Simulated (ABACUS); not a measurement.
## ZrSe2: 7 runs along one coordinate

System: ZrSe2 (3 atoms in the cell).
Method: Kohn-Sham DFT of a periodic cell, PBE, PseudoDojo NC SR 0.4.1 PBE standard, no spin polarisation (ABACUS 3.10.1).

The 7 runs differ only in the geometry, by an even scaling of the cell at fixed fractional positions. The structure derives from an entry of the Crystallography Open Database.

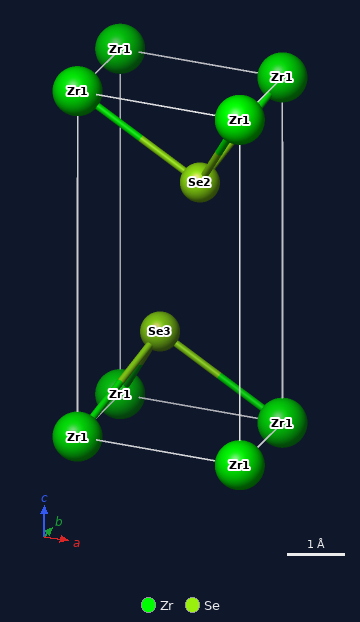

Figure 1. The structure of run 4 (ball-and-stick view of the cell of the calculation, seen slightly off an axis; atoms are numbered from 1 in the order of the input).

### The input of run 4
```
INPUT_PARAMETERS
suffix              ZrSe2
calculation         scf
basis_type          lcao
pseudo_dir          ./
orbital_dir         ./
symmetry            1
dft_functional      pbe
ecutwfc             100
pseudo_rcut         10
nspin               1
nbands              27
ks_solver           genelpa
smearing_method     fd
smearing_sigma      0.00367493
scf_thr             1e-07
scf_nmax            100
mixing_type         broyden
mixing_beta         0.7
cal_force           1
cal_stress          1
out_mul             1
```

### File STRU of run 4
```
ATOMIC_SPECIES
Zr 91.2240 Zr.upf
Se 78.9710 Se.upf

NUMERICAL_ORBITAL
Zr_confined-atom_8au_3s2p2d1f.orb
Se_confined-atom_7au_2s2p2d.orb

LATTICE_CONSTANT
1.8897261246

LATTICE_VECTORS
3.7980000000 0.0000000000 0.0000000000
-1.8990000000 3.2891644836 0.0000000000
0.0000000000 0.0000000000 6.1920000000

ATOMIC_POSITIONS
Direct

Zr
0.0
1
0.0000000000 0.0000000000 0.0000000000 1 1 1

Se
0.0
2
0.6666666667 0.3333333333 0.7500000000 1 1 1
0.3333333333 0.6666666667 0.2500000000 1 1 1
```

### File KPT of run 4
```
K_POINTS
0
Gamma
8 8 5 0 0 0
```

Command:
```bash
OMP_NUM_THREADS=1 mpirun -np 4 abacus > log
```

Run 3 differs from it as follows:
```diff
-3.7980000000 0.0000000000 0.0000000000
--1.8990000000 3.2891644836 0.0000000000
-0.0000000000 0.0000000000 6.1920000000
+3.7725092991 0.0000000000 0.0000000000
+-1.8862546495 3.2670888890 0.0000000000
+0.0000000000 0.0000000000 6.1504417008
```

### Results, with one run withheld

```tsv
run	volume per atom (Å³)	free energy per atom, from the lowest run given (meV)	pressure (GPa)	gap on the mesh (eV)
1	24.237	57.55	8.51	0.34
2	24.753	33.83	6.30	0.36
3	25.268	?	?	?
4	25.784	5.88	2.51	0.41
5	26.300	0.37	0.88	0.43
6	26.815	0.00	−0.60	0.45
7	27.331	4.12	−1.93	0.47
```

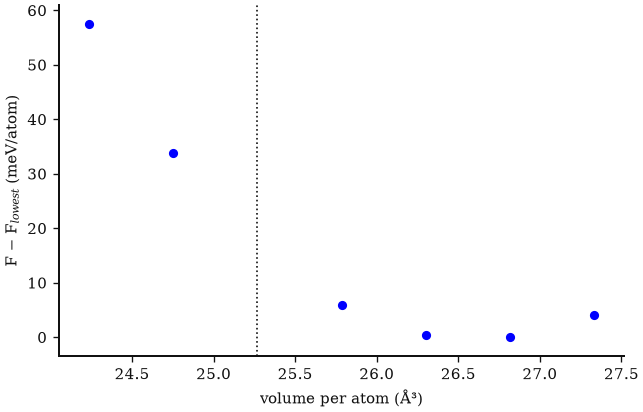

Figure 2. Free energy per atom of the runs given; the dotted line marks run 3.

Fit the runs given and predict run 3.

A cubic polynomial in V^(−2/3) (the Birch–Murnaghan form), fitted to the 6 runs given, misses them by at most 0.04 meV per atom. With x = V^(−2/3) − 0.11444 Å⁻², it reads F = 5.1461 + 5006.4 x + 1.1233e+06 x² − 8.8478e+05 x³ (meV per atom). At run 3 it gives 16.83 meV per atom, and the run itself gives 16.73. The slope of the fit gives a pressure −dF/dV of 4.32 GPa there, and the run prints 4.31 GPa. The fit has its minimum at 26.602 Å³ per atom, where V d²F/dV² gives 76.1 GPa. Cell shape and fractional positions are held, so this is the stiffness under even scaling; the relaxed bulk modulus wasn't computed and can be far lower in a crystal of layers, chains or molecules like this one. The gap on the mesh goes, without turning, from 0.34 eV in run 1 to 0.47 eV in run 7; run 3 has 0.39 eV. These are gaps of this functional on this mesh, which can miss the band edges; they aren't the measured gap.

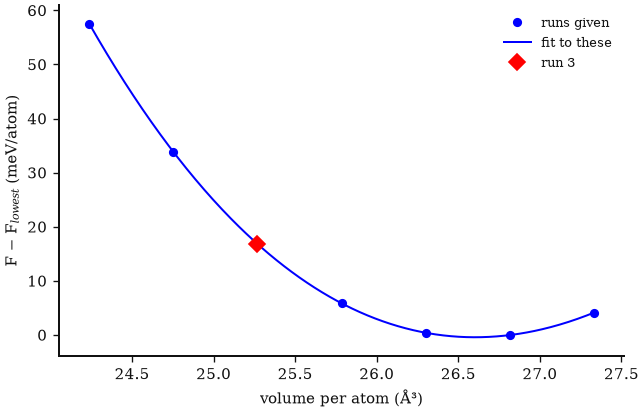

Figure 3. The fit and the withheld run.

### Some lines of the output (run 3)
```
[...]
 E_Fermi        0.6968530561         9.4811722310
 E_Fermi        0.7054305316         9.5978747734
 E_Fermi        0.7042470413         9.5817725616
 E_Fermi        0.7051356804         9.5938631166
 E_Fermi        0.7051996928         9.5947340501
 E_Fermi        0.7052132814         9.5949189317
 E_Fermi        0.7052184359         9.5949890626
 E_Fermi        0.7052188834         9.5949951509
 E_KS(sigma->0) -586.4642230502      -7979.2551066256
 E_Fermi        0.7052188382         9.5949945367
 final etot is -7979.2553284 eV
 EFERMI = 9.5949945367 eV
 TOTAL-PRESSURE: 43.110545 KBAR
 !FINAL_ETOT_IS -7979.2553283776314856 eV
```

Notes: Points of doubt noted for this run: home made orbitals.

Wall-clock times with 3 atoms in the input: PBE equation of state (6 runs), 6.7 to 7.3 s each; PBE single point, 7 s. They ran on 4 MPI ranks of AMD EPYC 7B13 (Zen 3). This isn't a like-for-like benchmark. The hosts were shared, so the times are rough.
